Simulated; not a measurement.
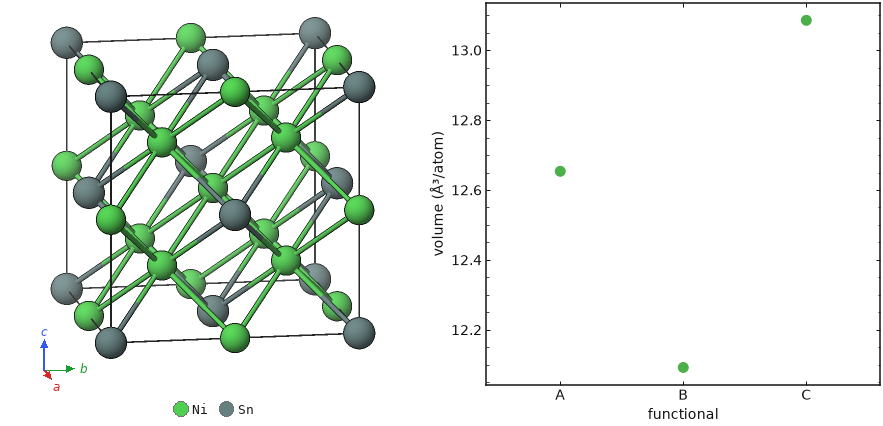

The plot gives the computed volume by functional for Ni₃Sn, space group Fm-3m (No. 225). The labels are replaced by letters. In alphabetical order the cases are: LDA; PBE; PBE+D3(BJ). The conventional cell is drawn beside the plot.

The given structure:
```xyz
4
Lattice="0.0000 2.9900 2.9900 2.9900 0.0000 2.9900 2.9900 2.9900 0.0000" Properties=species:S:1:pos:R:3 pbc="T T T"
Ni    2.9900    2.9900    2.9900
Ni    1.4950    1.4950    1.4950
Ni    4.4850    4.4850    4.4850
Sn    0.0000    0.0000    0.0000
```

Computed with an electronic-structure code: volume and cell lengths of one structure relaxed by several density functionals; plane waves with PAW datasets, Γ-centred k mesh. All runs: no spin polarisation.

| setting | value |
| --- | --- |
| occupations | Gaussian |
| smearing width | 0.1 eV |

The space group named is that of the starting cell.

**Which letter stands for which functional?**

A: PBE+D3(BJ) (12.7 Å³/atom); B: LDA (12.1 Å³/atom); C: PBE (13.1 Å³/atom).

Keep in mind: no spin polarisation, a magnetic state may lie lower.

Run times: 3 of the runs behind this (inputs of 4 atoms) took 11 to 78 s of wall time each, on 1 to 2 threads of AMD EPYC 7R43 (Zen 3) or Intel Xeon Platinum 8488C (Sapphire Rapids). The hosts were shared, so the times are rough. The program was a development build.
